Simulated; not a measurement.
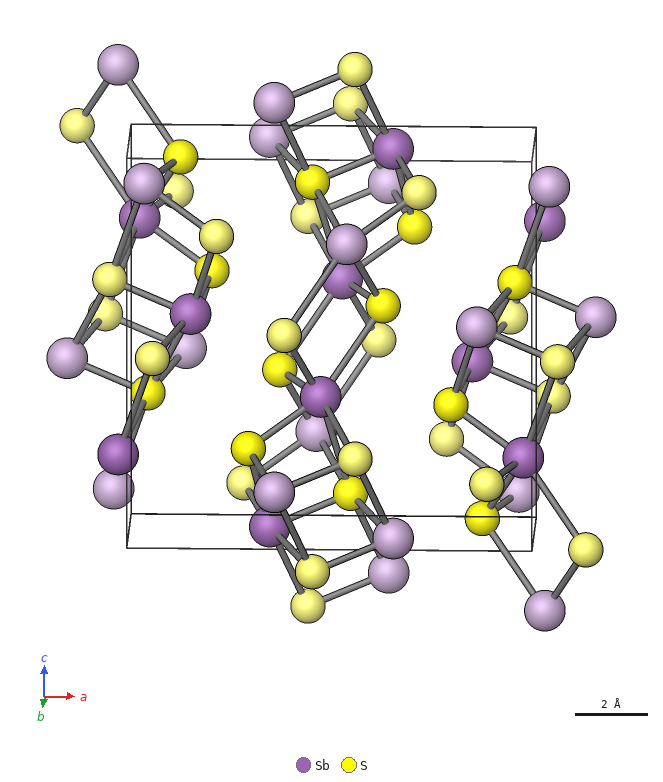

Fig. 1: The structure as given in the input (ball-and-stick view of the cell of the calculation, seen at an oblique angle; neighbours outside the cell are drawn fainter).

# Geometry relaxation of Sb$_{2}$S$_{3}$ (part 1 of 3)

The run: geometry relaxation of Sb$_{2}$S$_{3}$ (Pnma, 20 atoms in the cell). Method and program: DFT, r2SCAN, plane-wave PAW, default files, scalar-relativistic, no spin polarisation.

The structure derives from an entry of the Crystallography Open Database. It belongs to a series of runs on one base structure; here: functional r2SCAN, ions relaxed at fixed cell.

**The program's output**
```
Warning: output.stress: scf.convergence.dr2_threshold = 1e-7 eV (the SCF's general default) is looser than the 2e-9 eV advised for a printed stress (1e-10 eV for each atom of the cell: 20). What an SCF threshold leaves in a stress goes as its square root, and in the free energy as the threshold itself, and one threshold admits the most on a small cell: of the crystals measured, under no hybrid functional and no lock of the moments, on runs that ended without the residual-converged pass, on stresses that held no estimate of that error, the worst erred by over 100 MPa in a component at 1e-7 eV an atom and by under 5 at 1e-10. Every solve of this run answers to scf.convergence.dr2_threshold, and the tensor of one is reported: a single SCF on the reported geometry and on this run's grids (its basis.xc_grid and basis.ecutrho_ratio typed), with scf.convergence.dr2_threshold at 2e-9 eV or tighter, prints it and tightens no other solve. Else set scf.convergence.dr2_threshold to 2e-9 eV or tighter. The threshold is an SCF's pass mark: one that does not reach it within its budget of iterations ends unconverged, or closes short of it on a stop that the run arms, and scf.convergence.dr2_threshold's page says what that costs each kind of run
Sb: output.efg is read without spin–orbit coupling, which moves field gradients at and beside such atoms by some per cent and up to a factor of two; PAW files take it under magnetization.noncollinear and magnetization.spin_orbit
Engine: dft, aarch64-unknown-linux-gnu
Pseudopotentials: kind: paw
Pseudopotential: Sb, paw, valence charge 15, recommended cutoff 500 eV (meta_gga), Sb.paw
Pseudopotential: S, paw, valence charge 6, recommended cutoff 500 eV (meta_gga), S.paw
Functional definition: r2SCAN
  parameter k0 = 0.174
  parameter k1 = 0.065
  parameter a1 = 4.9479
  exchange = r2scan_x(k0 = k0, k1 = k1, a1 = a1)
  correlation = r2scan_c
Crystal: 20 atoms, lattice volume = 487.323 Å³
Basis set: ecut = 500 eV, 12309 PW (Γ), exchange–correlation on 360×120×360 points (64 copies of the dense FFT grid, shifted against one another)
Bands: 116, of which v1, the nominal top of the filled ones, is band 96 counted from 1 (95 counted from 0)
Symmetry: 8 space group operations
Space group: Pnma (ITA 62), of the structure as read, at distance tolerance 7.9e-5 Å
k-points: 16 of 63
Non-local potential: Sb, projectors of the file, l = 0: 2, l = 1: 2, l = 2: 2, l = 3: 2
Non-local potential: S, projectors of the file, l = 0: 2, l = 1: 2, l = 2: 2
PAW form: soft (Blöchl's): semilocal exchange-correlation on the pseudo side does not see the compensation charge
PAW frozen core: Sb, regenerated for the run's functional (the file was generated under x = pbe(κ = 0.804, μ = 0.2195149727645171), c = pbe(β = 0.06672455060314922))
PAW frozen core: S, regenerated for the run's functional (the file was generated under x = pbe(κ = 0.804, μ = 0.2195149727645171), c = pbe(β = 0.06672455060314922))
PAW one-centre angular grid: Sb, 590 points (default); XC on 160 Gauss nodes
PAW one-centre angular grid: S, 302 points (default); XC on 160 Gauss nodes
Initial density: superposition of atomic densities (neutral atoms: chi_scale 0, normalization atom), corrected by the library's trained network
Initial wavefunctions: pseudopotential atomic-orbital guess
Functional: x = r2scan, c = r2scan; τ floored in thin density (d = 2e-4 eV/Å³)
SCF iter   1: F=—  HF=-62868.574816 eV  |F-HF|=—  |Δ(HF+E_count)|=         —  Δρ=5.37e-3  dr2=1.05e-1  dr2_τ=8.46e-2  ethr=1.77e-3  ⟨swp⟩=6.2  Hψ=7430  notcnv=0  defer=6
preconditioner: auto → Resta (q_TF=auto, 2.336 Å⁻¹)  ε∞=4.8  [insulator: Δε(μ)=1.490 eV  Ē_g=9.114 eV  σ=0.010 eV  W_gap=1.00  n_scr=110 (ndim 8)  ℏωp=17.8 eV  f_vac=0.022  D(μ)=0.00/eV (n_scr^D=0)  ε∞_Penn≈4.8]
SCF iter   2: F=—  HF=-62868.730614 eV  |F-HF|=—  |Δ(HF+E_count)|=   1.56e-1  Δρ=3.02e-3  dr2=3.67e-2  dr2_τ=6.75e-4  ethr=5.46e-5  ⟨swp⟩=2.5  Hψ=3444  notcnv=0  defer=235
SCF iter   3: F=—  HF=-62868.731076 eV  |F-HF|=—  |Δ(HF+E_count)|=   4.62e-4  Δρ=7.70e-4  dr2=2.52e-3  dr2_τ=2.73e-4  ethr=1.91e-5  ⟨swp⟩=3.0  Hψ=2491  notcnv=0  defer=235
SCF iter   4: F=—  HF=-62868.731119 eV  |F-HF|=—  |Δ(HF+E_count)|=   4.27e-5  Δρ=1.68e-4  dr2=1.46e-4  dr2_τ=5.06e-6  ethr=1.31e-6  ⟨swp⟩=2.8  Hψ=3039  notcnv=0  defer=235
iter 5 did not close the SCF: its close was put off for the readings that it lacked (scf_convergence_deferred on its scf_iter line)
SCF iter   5: F=-62868.731160 eV  HF=-62868.731156 eV  |F-HF|=4.43e-6  |Δ(HF+E_count)|=   3.71e-5  Δρ=3.97e-5  dr2=9.39e-6  dr2_τ=2.50e-7  ethr=7.62e-8  ⟨swp⟩=2.8  Hψ=3147  notcnv=0  defer=235
SCF iter   6: F=-62868.731161 eV  HF=-62868.731162 eV  |F-HF|=1.06e-6  |Δ(HF+E_count)|=   6.33e-6  Δρ=1.26e-5  dr2=1.82e-6  dr2_τ=1.22e-7  ethr=4.89e-9  ⟨swp⟩=8.0  Hψ=13181  notcnv=0
SCF 1 converged in 6 iterations: F = -62868.731161 eV  dr2 = 1.82e-6
  greatest PAW one-centre occupation: 0.995 electrons in one spin orbital (limit 2), on the Sb atom at site 7 (counted from 0), in its partial waves of l = 2
relax step   1: F+E_penalty+E_count = -62868.73116097 eV  Δ(F+E_penalty+E_count) = +0.000e0 eV  max|allowed force component| = 7.137e-2 eV/Å  Δτ_max = 0.0000 Å  (6 SCF iters, dr2 threshold 1.00e-5 eV, accepted)
Initial density: handed on by an earlier stage of this run
Initial wavefunctions: those handed on with the density
iter 1 solved again at ethr=6.07e-5 eV; its pass at ethr=3.10e-3 eV (dr2=1.17e-1 eV) is discarded
SCF iter   1: F=—  HF=-62867.947671 eV  |F-HF|=—  |Δ(HF+E_count)|=         —  Δρ=5.70e-3  dr2=1.18e-1  dr2_τ=1.06e0  ethr=6.07e-5  ⟨swp⟩=2.0  Hψ=6925  notcnv=0  defer=225
preconditioner: auto → Resta (q_TF=auto, 2.336 Å⁻¹)  ε∞=4.8  [insulator: Δε(μ)=1.562 eV  Ē_g=9.171 eV  σ=0.010 eV  W_gap=1.00  n_scr=110 (ndim 8)  ℏωp=17.8 eV  f_vac=0.025  D(μ)=0.00/eV (n_scr^D=0)  ε∞_Penn≈4.8]
SCF iter   2: F=—  HF=-62868.620131 eV  |F-HF|=—  |Δ(HF+E_count)|=   6.72e-1  Δρ=3.48e-3  dr2=3.98e-2  dr2_τ=1.76e-3  ethr=6.07e-5  ⟨swp⟩=5.2  Hψ=3881  notcnv=0  defer=252
SCF iter   3: F=—  HF=-62868.627240 eV  |F-HF|=—  |Δ(HF+E_count)|=   7.11e-3  Δρ=1.62e-3  dr2=8.63e-3  dr2_τ=2.56e-4  ethr=2.07e-5  ⟨swp⟩=3.1  Hψ=2557  notcnv=0  defer=234
SCF iter   4: F=—  HF=-62868.630751 eV  |F-HF|=—  |Δ(HF+E_count)|=   3.51e-3  Δρ=1.80e-4  dr2=1.94e-4  dr2_τ=2.54e-5  ethr=4.49e-6  ⟨swp⟩=2.1  Hψ=2446  notcnv=0  defer=234
SCF iter   5: F=—  HF=-62868.630854 eV  |F-HF|=—  |Δ(HF+E_count)|=   1.03e-4  Δρ=7.89e-5  dr2=3.55e-5  dr2_τ=1.43e-6  ethr=1.01e-7  ⟨swp⟩=2.0  Hψ=2806  notcnv=0  defer=234
SCF iter   6: F=—  HF=-62868.631286 eV  |F-HF|=—  |Δ(HF+E_count)|=   4.31e-4  Δρ=2.25e-5  dr2=3.80e-6  dr2_τ=2.83e-7  ethr=1.85e-8  ⟨swp⟩=2.1  Hψ=2608  notcnv=0  defer=234
SCF iter   7: F=—  HF=-62868.631286 eV  |F-HF|=—  |Δ(HF+E_count)|=   5.24e-7  Δρ=5.53e-6  dr2=2.38e-7  dr2_τ=1.14e-8  ethr=1.98e-9  ⟨swp⟩=2.0  Hψ=2432  notcnv=0  defer=234
SCF iter   8: F=-62868.631286 eV  HF=-62868.631286 eV  |F-HF|=1.22e-9  |Δ(HF+E_count)|=   5.66e-8  Δρ=2.05e-6  dr2=3.24e-8  dr2_τ=1.23e-9  ethr=5.21e-11  ⟨swp⟩=8.6  Hψ=11396  notcnv=0
SCF 2 converged in 8 iterations: F = -62868.631286 eV  dr2 = 3.24e-8
relax step   2: F+E_penalty+E_count = -62868.63128612 eV  Δ(F+E_penalty+E_count) = +9.987e-2 eV  max|allowed force component| = 3.288e-1 eV/Å  Δτ_max = 0.1065 Å  (8 SCF iters, rejected (line search))
SCF iter   1: F=—  HF=-62868.259729 eV  |F-HF|=—  |Δ(HF+E_count)|=         —  Δρ=4.62e-3  dr2=6.98e-2  dr2_τ=6.91e-1  ethr=3.93e-4  ⟨swp⟩=6.8  Hψ=5552  notcnv=0  defer=228
preconditioner: auto → Resta (q_TF=auto, 2.336 Å⁻¹)  ε∞=4.8  [insulator: Δε(μ)=1.457 eV  Ē_g=9.115 eV  σ=0.010 eV  W_gap=1.00  n_scr=110 (ndim 8)  ℏωp=17.8 eV  f_vac=0.024  D(μ)=0.00/eV (n_scr^D=0)  ε∞_Penn≈4.8]
SCF iter   2: F=—  HF=-62868.731320 eV  |F-HF|=—  |Δ(HF+E_count)|=   4.72e-1  Δρ=2.70e-3  dr2=2.52e-2  dr2_τ=9.27e-4  ethr=3.63e-5  ⟨swp⟩=3.1  Hψ=3678  notcnv=0  defer=226
SCF iter   3: F=—  HF=-62868.735236 eV  |F-HF|=—  |Δ(HF+E_count)|=   3.92e-3  Δρ=1.22e-3  dr2=4.94e-3  dr2_τ=1.63e-4  ethr=1.31e-5  ⟨swp⟩=2.3  Hψ=2194  notcnv=0  defer=226
SCF iter   4: F=—  HF=-62868.737328 eV  |F-HF|=—  |Δ(HF+E_count)|=   2.09e-3  Δρ=1.96e-4  dr2=3.18e-4  dr2_τ=4.48e-5  ethr=2.57e-6  ⟨swp⟩=2.0  Hψ=2591  notcnv=0  defer=226
SCF iter   5: F=—  HF=-62868.737353 eV  |F-HF|=—  |Δ(HF+E_count)|=   2.48e-5  Δρ=9.38e-5  dr2=4.78e-5  dr2_τ=9.70e-7  ethr=1.66e-7  ⟨swp⟩=2.3  Hψ=2481  notcnv=0  defer=226
SCF iter   6: F=—  HF=-62868.737786 eV  |F-HF|=—  |Δ(HF+E_count)|=   4.33e-4  Δρ=2.60e-5  dr2=4.36e-6  dr2_τ=2.35e-7  ethr=2.49e-8  ⟨swp⟩=2.1  Hψ=2391  notcnv=0  defer=226
SCF iter   7: F=—  HF=-62868.737786 eV  |F-HF|=—  |Δ(HF+E_count)|=   6.99e-7  Δρ=7.12e-6  dr2=3.30e-7  dr2_τ=1.31e-8  ethr=2.27e-9  ⟨swp⟩=2.0  Hψ=2910  notcnv=0  defer=226
SCF iter   8: F=-62868.737787 eV  HF=-62868.737787 eV  |F-HF|=4.03e-9  |Δ(HF+E_count)|=   8.32e-8  Δρ=2.45e-6  dr2=4.27e-8  dr2_τ=1.16e-9  ethr=5.21e-11  ⟨swp⟩=8.7  Hψ=11360  notcnv=0
SCF 3 converged in 8 iterations: F = -62868.737787 eV  dr2 = 4.27e-8
relax step   3: F+E_penalty+E_count = -62868.73778655 eV  Δ(F+E_penalty+E_count) = -6.626e-3 eV  max|allowed force component| = 5.096e-2 eV/Å  Δτ_max = 0.0203 Å  (8 SCF iters, accepted)
SCF iter   1: F=—  HF=-62868.714735 eV  |F-HF|=—  |Δ(HF+E_count)|=         —  Δρ=9.11e-4  dr2=5.83e-3  dr2_τ=2.59e-2  ethr=1.08e-5  ⟨swp⟩=4.6  Hψ=4713  notcnv=0  defer=229
preconditioner: auto → Resta (q_TF=auto, 2.336 Å⁻¹)  ε∞=4.8  [insulator: Δε(μ)=1.481 eV  Ē_g=9.113 eV  σ=0.010 eV  W_gap=1.00  n_scr=110 (ndim 8)  ℏωp=17.8 eV  f_vac=0.023  D(μ)=0.00/eV (n_scr^D=0)  ε∞_Penn≈4.8]
SCF iter   2: F=—  HF=-62868.735824 eV  |F-HF|=—  |Δ(HF+E_count)|=   2.11e-2  Δρ=5.06e-4  dr2=1.82e-3  dr2_τ=4.69e-5  ethr=3.04e-6  ⟨swp⟩=3.0  Hψ=3853  notcnv=0  defer=229
SCF iter   3: F=—  HF=-62868.735742 eV  |F-HF|=—  |Δ(HF+E_count)|=   8.14e-5  Δρ=2.46e-4  dr2=2.74e-4  dr2_τ=1.00e-5  ethr=9.50e-7  ⟨swp⟩=2.0  Hψ=2110  notcnv=0  defer=229
SCF iter   4: F=—  HF=-62868.735809 eV  |F-HF|=—  |Δ(HF+E_count)|=   6.66e-5  Δρ=5.28e-5  dr2=2.29e-5  dr2_τ=2.37e-6  ethr=1.43e-7  ⟨swp⟩=2.0  Hψ=2456  notcnv=0  defer=229
SCF iter   5: F=—  HF=-62868.736232 eV  |F-HF|=—  |Δ(HF+E_count)|=   4.23e-4  Δρ=2.16e-5  dr2=3.14e-6  dr2_τ=1.17e-7  ethr=1.19e-8  ⟨swp⟩=2.0  Hψ=2247  notcnv=0  defer=229
SCF iter   6: F=—  HF=-62868.736233 eV  |F-HF|=—  |Δ(HF+E_count)|=   1.04e-6  Δρ=6.38e-6  dr2=3.08e-7  dr2_τ=1.84e-8  ethr=1.63e-9  ⟨swp⟩=2.2  Hψ=2429  notcnv=0  defer=229
SCF iter   7: F=-62868.736233 eV  HF=-62868.736233 eV  |F-HF|=1.83e-9  |Δ(HF+E_count)|=   2.38e-8  Δρ=1.72e-6  dr2=2.08e-8  dr2_τ=1.13e-9  ethr=5.21e-11  ⟨swp⟩=9.0  Hψ=11406  notcnv=0
SCF 4 converged in 7 iterations: F = -62868.736233 eV  dr2 = 2.08e-8
relax step   4: F+E_penalty+E_count = -62868.73623321 eV  Δ(F+E_penalty+E_count) = +1.553e-3 eV  max|allowed force component| = 9.146e-2 eV/Å  Δτ_max = 0.0179 Å  (7 SCF iters, rejected (line search))
SCF iter   1: F=—  HF=-62868.729836 eV  |F-HF|=—  |Δ(HF+E_count)|=         —  Δρ=5.45e-4  dr2=1.82e-3  dr2_τ=1.06e-2  ethr=1.18e-5  ⟨swp⟩=3.5  Hψ=3362  notcnv=0  defer=231
preconditioner: auto → Resta (q_TF=auto, 2.336 Å⁻¹)  ε∞=4.8  [insulator: Δε(μ)=1.502 eV  Ē_g=9.118 eV  σ=0.010 eV  W_gap=1.00  n_scr=110 (ndim 8)  ℏωp=17.8 eV  f_vac=0.024  D(μ)=0.00/eV (n_scr^D=0)  ε∞_Penn≈4.8]
SCF iter   2: F=—  HF=-62868.739194 eV  |F-HF|=—  |Δ(HF+E_count)|=   9.36e-3  Δρ=3.07e-4  dr2=6.92e-4  dr2_τ=1.34e-5  ethr=9.48e-7  ⟨swp⟩=2.3  Hψ=3788  notcnv=0  defer=226
SCF iter   3: F=—  HF=-62868.739169 eV  |F-HF|=—  |Δ(HF+E_count)|=   2.49e-5  Δρ=1.55e-4  dr2=1.07e-4  dr2_τ=3.33e-6  ethr=3.60e-7  ⟨swp⟩=2.0  Hψ=2114  notcnv=0  defer=226
SCF iter   4: F=—  HF=-62868.739197 eV  |F-HF|=—  |Δ(HF+E_count)|=   2.78e-5  Δρ=3.27e-5  dr2=9.78e-6  dr2_τ=9.91e-7  ethr=5.59e-8  ⟨swp⟩=2.0  Hψ=2474  notcnv=0  defer=226
SCF iter   5: F=—  HF=-62868.739614 eV  |F-HF|=—  |Δ(HF+E_count)|=   4.17e-4  Δρ=1.36e-5  dr2=1.34e-6  dr2_τ=5.15e-8  ethr=5.09e-9  ⟨swp⟩=2.1  Hψ=2376  notcnv=0  defer=226
SCF iter   6: F=—  HF=-62868.739615 eV  |F-HF|=—  |Δ(HF+E_count)|=   3.47e-7  Δρ=4.26e-6  dr2=1.39e-7  dr2_τ=5.88e-9  ethr=6.98e-10  ⟨swp⟩=2.0  Hψ=2191  notcnv=0  defer=226
SCF iter   7: F=-62868.739615 eV  HF=-62868.739615 eV  |F-HF|=1.25e-9  |Δ(HF+E_count)|=   8.67e-9  Δρ=1.27e-6  dr2=1.16e-8  dr2_τ=5.35e-10  ethr=5.21e-11  ⟨swp⟩=8.1  Hψ=11202  notcnv=0
SCF 5 converged in 7 iterations: F = -62868.739615 eV  dr2 = 1.16e-8
relax step   5: F+E_penalty+E_count = -62868.73961473 eV  Δ(F+E_penalty+E_count) = -1.828e-3 eV  max|allowed force component| = 7.726e-3 eV/Å  Δτ_max = 0.0084 Å  (7 SCF iters, accepted)
NSCF: frozen V_eff on 16 k-points
the band table was solved once a step of the walk had ended and its energy, with any forces and stress, was formed, with the checks that follow a solve (8829 applications of the Hamiltonian). They found nothing against the state; the energy, forces and stress were not computed again (output.eigenvalues in the input reference)
iter 1 solved again at ethr=6.17e-12 eV; its pass at ethr=3.10e-3 eV (dr2=1.18e-8 eV) is discarded
SCF iter   1: F=—  HF=-62868.739615 eV  |F-HF|=—  |Δ(HF+E_count)|=         —  Δρ=1.27e-6  dr2=1.16e-8  dr2_τ=5.35e-10  ethr=6.17e-12  ⟨swp⟩=1.0  Hψ=5200  notcnv=0
preconditioner: auto → Resta (q_TF=auto, 2.336 Å⁻¹)  ε∞=4.8  [insulator: Δε(μ)=1.505 eV  Ē_g=9.117 eV  σ=0.010 eV  W_gap=1.00  n_scr=110 (ndim 8)  ℏωp=17.8 eV  f_vac=0.024  D(μ)=0.00/eV (n_scr^D=0)  ε∞_Penn≈4.8]
SCF iter   2: F=-62868.739615 eV  HF=-62868.739615 eV  |F-HF|=1.46e-9  |Δ(HF+E_count)|=   1.13e-9  Δρ=7.40e-7  dr2=2.96e-9  dr2_τ=6.40e-11  ethr=6.05e-12  ⟨swp⟩=8.0  Hψ=9911  notcnv=0
SCF 6 converged in 2 iterations: F = -62868.739615 eV  dr2 = 2.96e-9
```

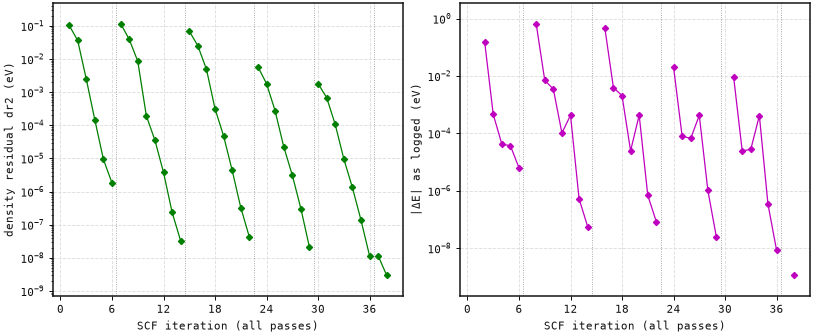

Fig. 2: Convergence of the self-consistent field: density residual dr2 and size of the energy change against the SCF iteration. Dotted lines part the SCF passes that the log prints in full.

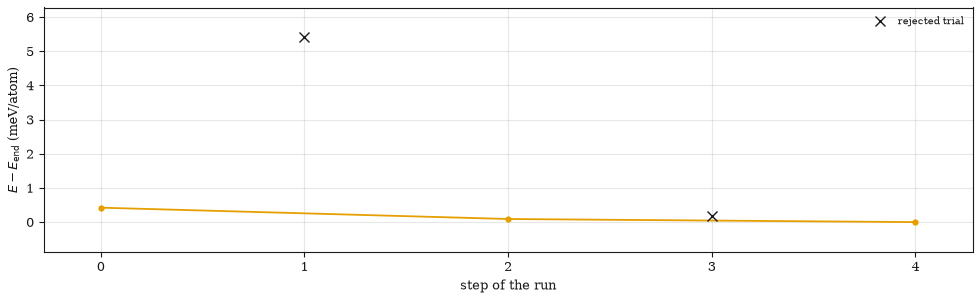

Fig. 3: Progress of the relaxation, step by step (the first geometry is step 0 here and step 1 in the log).

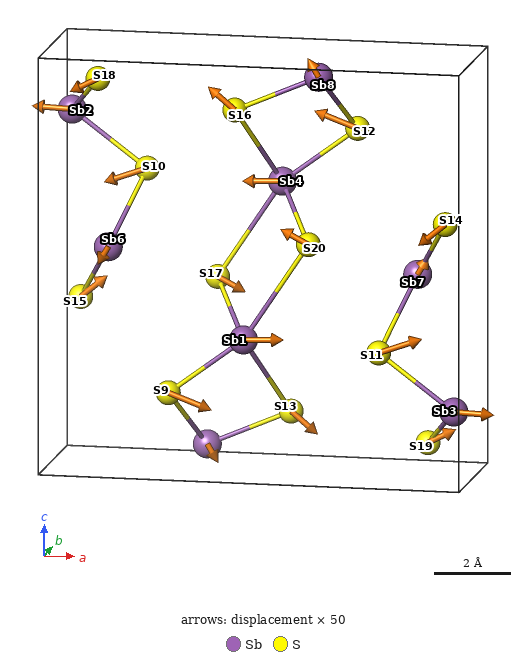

Fig. 4: The starting structure with the displacements as orange arrows, magnified 50 times (ball-and-stick view of the cell of the calculation, seen slightly off an axis). After 4 geometry steps the energy has fallen by 0.4 meV per atom. The largest force component goes from 0.071 to 0.0077 eV/Å. The line search rejected the trial steps at points 1, 3 (counted from 0) and went back. The largest moves, 0.025 Å, are those of S9, S10, S11 and S12. Largest moves by element: S 0.025 Å, Sb 0.022 Å. The cell doesn't change. Distances before and after: Sb5–S16 2.853 → 2.831 Å, Sb1–S20 3.164 → 3.149 Å, Sb1–S13 3.110 → 3.118 Å, Sb5–S13 2.456 → 2.463 Å. The space group stays Pnma (No. 62). (Atoms are counted from 1 in the order of the input.)

```
NSCF: frozen V_eff on 16 k-points
the band table was solved once a step of the walk had ended and its energy, with any forces and stress, was formed, with the checks that follow a solve (7164 applications of the Hamiltonian). They found nothing against the state; the energy, forces and stress were not computed again (output.eigenvalues in the input reference)
SCF converged after 2 iterations
Free energy (F): -62868.739615 eV
Harris-Foulkes:  -62868.739615 eV  (|F-HF|=1.46e-9)
Internal energy: -62868.739615 eV  (E = F + TS)
E sigma→0 (E₀):  -62868.739615 eV
Fermi energy:    7.878398 eV
```

Time and hardware: the run behind this (20 atoms in its input) needed 6.6 min on 4 threads of Arm Neoverse N1, with a peak memory of 3.4 GiB. Command: `dft run input.yaml --threads 4 --pin off --max-ram 8192MiB --backend cpu --events-out ev --progress --plain --runs-dir out`. The host was shared with other jobs. The program was a development build.
